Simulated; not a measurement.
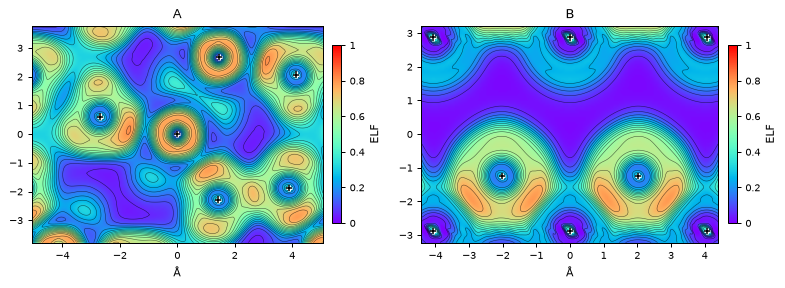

The electron localisation function of 2 systems, each on a plane through atoms (crosses mark nuclei in the plane).

These are results of an electronic-structure code, DFT PBE, scalar-relativistic, plane waves, PAW, not measurements.

System 1: GaAs, the (010) plane of the conventional cell. Space group Imm2; changed on purpose from its base cell (all Ga atoms moved +0.188 Å, as atom 1 along Cartesian [0 0 1]); not relaxed (largest force 1.5 eV/Å).

```
Ga As
1.0
     2.87269    2.87269    0.00000
     2.87269   -2.87269    0.00000
     0.00000    0.00000   -5.74538
Ga As
2 2
Direct
  0.00000 0.00000 0.96737
  0.50000 0.50000 0.46737
  0.00000 0.50000 0.75000
  0.50000 0.00000 0.25000
```

System 2: NbAs₂, the (010) plane of the conventional cell. Space group C2/m; a cell that goes back to a database of computed crystals (as listed there, or changed since), not necessarily the ambient phase.

Question: Which map belongs to which system?

Answer: Panel A is system 2, NbAs₂: the plane holds Nb and As. As–As (2.48 Å): the ELF peaks at about 0.75 between the atoms. Panel B is system 1, GaAs: the plane holds Ga and As. Ga–As (2.60 Å): the ELF peaks at about 0.80 between the atoms: a covalent bond.

Wall time of the runs: PBE single point (2 atoms), 12 s; PBE cell relaxation (6 atoms), 5.1 min. They ran on one thread of Intel Xeon Platinum 8375C (Ice Lake). The times give a sense of scale, and aren't a controlled comparison. The hosts were shared with other jobs. The program was a development build.
